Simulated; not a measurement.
**Li8Nb8O23F: geometry relaxation (part 3 of 3)**

Continued. System: Li8Nb8O23F (defect cell, 40 atoms in the cell). Method: DFT PBE, scalar-relativistic, plane waves, PAW, spin-polarised; cutoff 420 eV, 3×3×3 k-mesh, Gaussian smearing of 0.05 eV, collinear spins. The structure derives from an entry of the Crystallography Open Database.

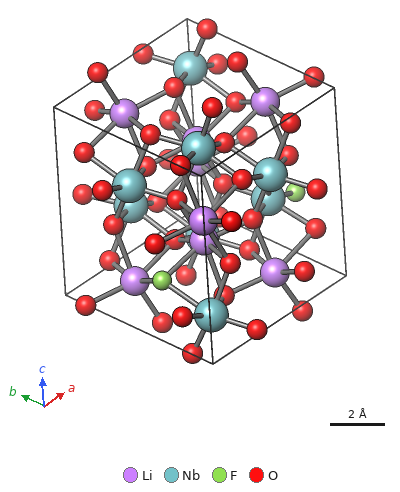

Fig. 1: The geometry at step 10 of the log (ball-and-stick view of the cell of the calculation, seen at an oblique angle; bonded neighbours outside the cell are drawn too).

Output, continued
```
--- Forces (eV/Å), atoms counted from 1 ---
  atom   1  Li     0.00307443     0.00136685     0.00065761
  atom   2  Li    -0.00462663     0.00311892     0.00231853
  atom   3  Li     0.00088096     0.00124863    -0.00525431
  atom   4  Li     0.00248931    -0.00430204     0.00569755
  atom   5  Li    -0.00028507     0.00100345    -0.00118462
  atom   6  Li    -0.00081621    -0.00412371    -0.00411315
  atom   7  Li     0.00045864    -0.00446776    -0.00010460
  atom   8  Li    -0.00212413     0.00276559    -0.00360525
  atom   9  Nb    -0.02707771     0.00987015     0.01454989
  atom  10  Nb     0.01382958     0.00922323    -0.00322804
  atom  11  Nb    -0.00517201     0.00113551     0.02090756
  atom  12  Nb    -0.00581236    -0.00866705     0.00057818
  atom  13  Nb     0.00824222    -0.00115496    -0.00490000
  atom  14  Nb     0.02438440     0.01606567    -0.00181752
  atom  15  Nb    -0.03969939    -0.01168667    -0.01061670
  atom  16  Nb     0.00763342    -0.00439206     0.00558576
  atom  17  F     -0.00414621     0.00400503     0.00274766
  atom  18  O     -0.01138139    -0.00993018    -0.00084662
  atom  19  O      0.00768978     0.00590810    -0.00105378
  atom  20  O      0.00280365     0.00145618    -0.00280560
  atom  21  O     -0.00995819     0.00469329    -0.00436126
  atom  22  O      0.00575422     0.00092280     0.00495613
  atom  23  O     -0.00689719    -0.00013314    -0.00363700
  atom  24  O      0.01651039    -0.00127461     0.00373423
  atom  25  O      0.00120223    -0.00092543    -0.00248119
  atom  26  O      0.00359783     0.00075187    -0.00100120
  atom  27  O     -0.00270829     0.01601851     0.00592478
  atom  28  O     -0.00386796    -0.00165442     0.00017150
  atom  29  O      0.00554949     0.00138485    -0.00937170
  atom  30  O     -0.00809734    -0.00976596     0.00022168
  atom  31  O      0.00164309     0.00268834     0.00266557
  atom  32  O      0.00718353     0.00656953     0.00126044
  atom  33  O      0.00022191    -0.00174623     0.00109914
  atom  34  O      0.00776478    -0.00536406     0.00242359
  atom  35  O      0.00387087    -0.00244588     0.00276014
  atom  36  O     -0.00474808    -0.00012334    -0.00708717
  atom  37  O      0.00890070    -0.00842442    -0.01024879
  atom  38  O      0.00115370    -0.00194054    -0.00115568
  atom  39  O      0.00546810    -0.01156222    -0.00390381
  atom  40  O     -0.00288806     0.00392128     0.00450258
  max |Σ_I F_I| component: 3.31e-5 eV/Å
--- Relaxed structure (10 steps of the walk, 9 accepted, 0 SCFs on fresh bases) ---
  F+E_penalty+E_count = -51957.47187466 eV   max|allowed force component| = 3.970e-2 eV/Å
  atoms:
    - { symbol: Li, position: [0.3590137743853828, 0.35632459293113516, 0.3575335459665292] }
    - { symbol: Li, position: [0.8580163611756828, 0.8547615865694942, 0.3588970755360948] }
    - { symbol: Li, position: [0.8629447195391189, 0.3565479554797291, 0.8587222552814083] }
    - { symbol: Li, position: [0.3628646495422268, 0.8610739419381248, 0.8468594900029383] }
    - { symbol: Li, position: [0.6300048631140752, 0.13852091523169263, 0.14023486026487977] }
    - { symbol: Li, position: [0.14632256143940991, 0.6515654273521184, 0.13407401022436718] }
    - { symbol: Li, position: [0.1422277870583388, 0.1430590626495353, 0.6430138913468694] }
    - { symbol: Li, position: [0.6463225228152633, 0.6416730746415427, 0.6483070531584432] }
    - { symbol: Nb, position: [0.15034005142866108, 0.135291025107357, 0.14094158202256044] }
    - { symbol: Nb, position: [0.6463206434446304, 0.6431412983025379, 0.14126188255710465] }
    - { symbol: Nb, position: [0.6541760707322857, 0.14972665596698526, 0.6455773606523837] }
    - { symbol: Nb, position: [0.141532142583017, 0.6422409017941835, 0.6467299336566323] }
    - { symbol: Nb, position: [0.8254266646193069, 0.3427443623540524, 0.365718007792191] }
    - { symbol: Nb, position: [0.3592330042218238, 0.8517895733728993, 0.36049076452619877] }
    - { symbol: Nb, position: [0.3568172311214906, 0.3518477435053077, 0.8519467294685124] }
    - { symbol: Nb, position: [0.8549165679146031, 0.8576941669031369, 0.8572524284084843] }
    - { symbol: F, position: [0.08534925452649958, 0.40149379504579963, 0.25731563316590894] }
    - { symbol: O, position: [0.586252411124782, 0.8891989057650805, 0.25855697012227347] }
    - { symbol: O, position: [0.5871454436516755, 0.3921664611631336, 0.7578002187966472] }
    - { symbol: O, position: [0.08474033807938597, 0.88903639930225, 0.7594748818336485] }
    - { symbol: O, position: [0.25761713119239854, 0.08450817704440752, 0.38395515721408907] }
    - { symbol: O, position: [0.7554827429242201, 0.5802549982657983, 0.39070396600957236] }
    - { symbol: O, position: [0.7524674225982467, 0.08155942704725194, 0.8991864890673376] }
    - { symbol: O, position: [0.2560030237077475, 0.5836664733531215, 0.8860298914077309] }
    - { symbol: O, position: [0.38203855469026227, 0.2619887910861354, 0.08914579495081909] }
    - { symbol: O, position: [0.8894777174535891, 0.7563438119361184, 0.08681538399788641] }
    - { symbol: O, position: [0.8978813201651163, 0.25363181044669886, 0.5945611819162612] }
    - { symbol: O, position: [0.39234950036772465, 0.7601701099798461, 0.5888484457996337] }
    - { symbol: O, position: [0.9206956879865601, 0.1155824578581961, 0.24674263325818815] }
    - { symbol: O, position: [0.4144823513431398, 0.6128484732566752, 0.24223841168989219] }
    - { symbol: O, position: [0.41399705674009074, 0.11638406954054153, 0.7454866781872587] }
    - { symbol: O, position: [0.912443874019279, 0.6101491508180988, 0.7409398978168051] }
    - { symbol: O, position: [0.7423120399227331, 0.4159235038516181, 0.10519314660017237] }
    - { symbol: O, position: [0.2407213814014892, 0.9103143985842186, 0.10350869265476231] }
    - { symbol: O, position: [0.24226400291901246, 0.41478856703878386, 0.6077653435808381] }
    - { symbol: O, position: [0.7454051570974926, 0.9182154691674744, 0.6110640838716824] }
    - { symbol: O, position: [0.5968649555293009, 0.2375098629824158, 0.40442876207924194] }
    - { symbol: O, position: [0.1134579046408079, 0.7426932844680119, 0.4157755270673818] }
    - { symbol: O, position: [0.10815958815776483, 0.24283157946308653, 0.9171511295254551] }
    - { symbol: O, position: [0.6108831381253624, 0.7419686314354037, 0.912731963720913] }
--- Löwdin populations: 40 sites ---
  site symbol       q [e]    m [muB]
     0     Li      2.2645     0.0021
     1     Li      2.2655     0.0005
     2     Li      2.2678     0.0016
     3     Li      2.2676     0.0004
     4     Li      2.2646     0.0023
     5     Li      2.2611     0.0005
     6     Li      2.2681     0.0031
     7     Li      2.2679     0.0001
     8     Nb     11.4948     0.0041
     9     Nb     11.5148     0.0179
    10     Nb     11.6080     0.3414
    11     Nb     11.5075     0.0043
    12     Nb     11.5942     0.4143
    13     Nb     11.5100     0.0043
    14     Nb     11.5095     0.0231
    15     Nb     11.5195     0.0128
    16      F      7.5224     0.0076
    17      O      6.6862     0.0000
    18      O      6.6763    -0.0046
    19      O      6.6760     0.0012
    20      O      6.6743    -0.0001
    21      O      6.6686    -0.0144
    22      O      6.6655     0.0096
    23      O      6.6889     0.0014
    24      O      6.6892     0.0044
    25      O      6.6828     0.0014
    26      O      6.6903     0.0553
    27      O      6.6694     0.0002
    28      O      6.6723    -0.0027
    29      O      6.6832     0.0021
    30      O      6.7064     0.0249
    31      O      6.6738     0.0003
    32      O      6.6656     0.0049
    33      O      6.6550     0.0002
    34      O      6.6763     0.0010
    35      O      6.6711    -0.0064
    36      O      6.6688     0.0580
    37      O      6.6813     0.0002
    38      O      6.6846     0.0007
    39      O      6.6761     0.0005
  spilling = 0.005532 (of n_electrons = 273.000000)
settings of this run that can trade accuracy for cost: output.eigenvalues: false. Do not mix this run's numbers with those of runs without the same settings; the input reference describes each key
```

Trajectory as extended XYZ (Å, eV, eV/Å), 2 of the 10 frames kept, from step=1 to step=10
```
40
Lattice="-5.2120 -3.0091 4.7853 5.2120 -3.0091 4.7853 0.0000 6.0183 4.7853" Properties=species:S:1:pos:R:3:forces:R:3 step=1 energy=-51954.70018
Li   -0.0236   -0.0082    5.3806   -0.2208   0.0977   0.0801
Li    0.0000   -3.0091   10.2263    0.0009   0.0065  -0.2639
Li   -2.6060    1.5046   10.2263    0.1088  -0.0320  -0.3854
Li    2.6060    1.5046   10.2263   -0.0514  -0.0241  -0.3207
Li   -2.6060   -1.5046    4.1297   -0.1116  -0.0414   0.3432
Li    2.6169   -1.4535    4.0630    0.3102  -0.5514   0.5393
Li    0.0000    3.0091    4.1297   -0.0625   0.0660   0.2561
Li    0.0000    0.0000    8.9151    0.0040  -0.0046   0.3120
Nb   -0.0109   -0.0446    2.0950   -2.7472   2.3535  -1.8839
Nb    0.0000   -3.0091    6.8770   -0.4396  -0.0135  -0.1793
Nb   -2.6060    1.5046    6.8770   -0.0541   0.2221  -0.4396
Nb    2.6060    1.5046    6.8770    0.2104   0.0339  -0.4242
Nb   -2.6003   -1.4647    7.4678    2.6778   2.5639  -2.0475
Nb    2.6060   -1.5046    7.4790    0.6849   0.1687   0.6799
Nb    0.0000    3.0091    7.4790   -0.1701  -1.2591   0.3181
Nb    0.0000    0.0000   12.2643   -0.0420  -0.0221   0.3629
F     1.5812    0.0835    3.3803   -0.0340  -2.5987   3.0332
O     1.5714   -2.9505    8.2021    0.7675   0.2860   0.8069
O    -1.0346    1.5633    8.2021    0.5602   0.2751   0.8749
O     4.1774    1.5633    8.2021    0.5710   0.2341   0.8956
O    -0.7449    1.3702    3.4437   -1.3676  -0.3949   0.2526
O    -0.8299   -1.6617    8.2161   -0.4958  -0.0432   0.4406
O    -3.4425    2.8361    8.2021   -0.3625   0.2613   0.9357
O     1.7695    2.8361    8.2021   -0.4318   0.6958   0.9253
O    -0.7399   -1.3979    3.4231    0.1754   0.0773   1.0617
O    -0.7349   -4.3994    8.2021   -0.2895  -0.6003   0.9349
O    -3.3495    0.0670    8.2040   -0.5019   0.5234   1.3447
O     1.8711    0.1143    8.2021   -0.0220  -0.7503   0.8448
O    -4.1888   -1.5183    6.1773   -0.7274  -1.3255  -0.3011
O     1.0346   -1.5633    6.1539   -0.2151   0.1220  -1.0194
O    -1.5714    2.9505    6.1539   -0.6058  -0.1378  -0.7917
O    -1.5714   -0.0587   10.9393   -0.5842  -0.1663  -0.8661
O    -1.7824   -2.8722    6.1481    0.3396  -0.2581  -0.2855
O     3.4425   -2.8361    6.1539    0.9425  -0.5018  -0.6536
O     0.8365    1.6776    6.1539    0.3346  -0.3584  -0.9495
O     0.8365   -1.3315   10.9393    0.5466  -0.3749  -0.8260
O    -1.8711   -0.1143    6.1539    0.3100   0.5188  -0.7085
O     3.3409   -0.1143    6.1539    0.0052   0.4327  -0.9854
O     0.7154    4.4176    6.1588    0.8287  -0.0440  -1.0358
O     0.7349    1.3902   10.9393    0.1575   0.5628  -0.8745
40
Lattice="-5.2120 -3.0091 4.7853 5.2120 -3.0091 4.7853 0.0000 6.0183 4.7853" Properties=species:S:1:pos:R:3:forces:R:3 step=10 energy=-51957.47188
Li   -0.0140   -0.0008    5.1340    0.0031   0.0014   0.0007
Li   -0.0170   -2.9941    9.9137   -0.0046   0.0031   0.0023
Li   -2.6393    1.4984    9.9450    0.0009   0.0012  -0.0053
Li    2.5967    1.4136    9.9095    0.0025  -0.0043   0.0057
Li   -2.5616   -1.4686    4.3487   -0.0003   0.0010  -0.0012
Li    2.6333   -1.5941    4.4597   -0.0008  -0.0041  -0.0041
Li    0.0043    3.0114    4.4422    0.0005  -0.0045  -0.0001
Li   -0.0242    0.0259    9.2659   -0.0021   0.0028  -0.0036
Nb   -0.0784   -0.0113    2.0413   -0.0271   0.0099   0.0146
Nb   -0.0166   -3.0300    6.8465    0.0138   0.0092  -0.0032
Nb   -2.6292    1.4662    6.9362   -0.0052   0.0011   0.0209
Nb    2.6097    1.5337    6.8454   -0.0058  -0.0087   0.0006
Nb   -2.5157   -1.3142    7.3402    0.0082  -0.0012  -0.0049
Nb    2.5672   -1.4746    7.5202    0.0244   0.0161  -0.0018
Nb   -0.0259    2.9948    7.4680   -0.0397  -0.0117  -0.0106
Nb    0.0145    0.0057   12.2977    0.0076  -0.0044   0.0056
F     1.6477    0.0836    3.5610   -0.0041   0.0040   0.0027
O     1.5790   -2.8838    8.2978   -0.0114  -0.0099  -0.0008
O    -1.0162    1.6138    8.3127    0.0077   0.0059  -0.0011
O     4.1920    1.6405    8.2942    0.0028   0.0015  -0.0028
O    -0.9022    1.2813    3.4745   -0.0100   0.0047  -0.0044
O    -0.9133   -1.6681    8.2616    0.0058   0.0009   0.0050
O    -3.4968    2.9019    8.2940   -0.0069  -0.0001  -0.0036
O     1.7078    2.8057    8.2580    0.0165  -0.0013   0.0037
O    -0.6257   -1.4015    3.5085    0.0012  -0.0009  -0.0025
O    -0.6939   -4.4300    8.2912    0.0036   0.0008  -0.0010
O    -3.3578    0.1132    8.3555   -0.0027   0.0160   0.0059
O     1.9171    0.0758    8.3330   -0.0039  -0.0017   0.0002
O    -4.1963   -1.6333    6.1397    0.0055   0.0014  -0.0094
O     1.0339   -1.6335    6.0753   -0.0081  -0.0098   0.0002
O    -1.5512    2.8906    6.1055    0.0016   0.0027   0.0027
O    -1.5756   -0.1225   10.8318    0.0072   0.0066   0.0013
O    -1.7011   -2.8522    6.0459    0.0002  -0.0017   0.0011
O     3.4899   -2.8407    6.0034    0.0078  -0.0054   0.0024
O     0.8992    1.6805    6.0526    0.0039  -0.0024   0.0028
O     0.9007   -1.3285   10.8851   -0.0047  -0.0001  -0.0071
O    -1.8730   -0.0768    5.9281    0.0089  -0.0084  -0.0102
O     3.2796   -0.0740    6.0866    0.0012  -0.0019  -0.0012
O     0.7019    4.4635    6.0685    0.0055  -0.0116  -0.0039
O     0.6832    1.4222   10.8416   -0.0029   0.0039   0.0045
```

Summary

- outcome: converged
- electrons treated: 273
- free energy: −51957.4719 eV
- Fermi energy: 9.750 eV
- net moment of the cell: 1.00 μB
- integrated absolute moment: 1.11 μB
- final volume: 450.31 Å³
- largest force (length of the vector) at the end: 0.043 eV/Å
- hardware: 4 threads of Arm Neoverse V1, 24 GiB of memory available, shared host
- wall time: 23 min (CPU time 90 min)
- peak memory: 3.4 GiB
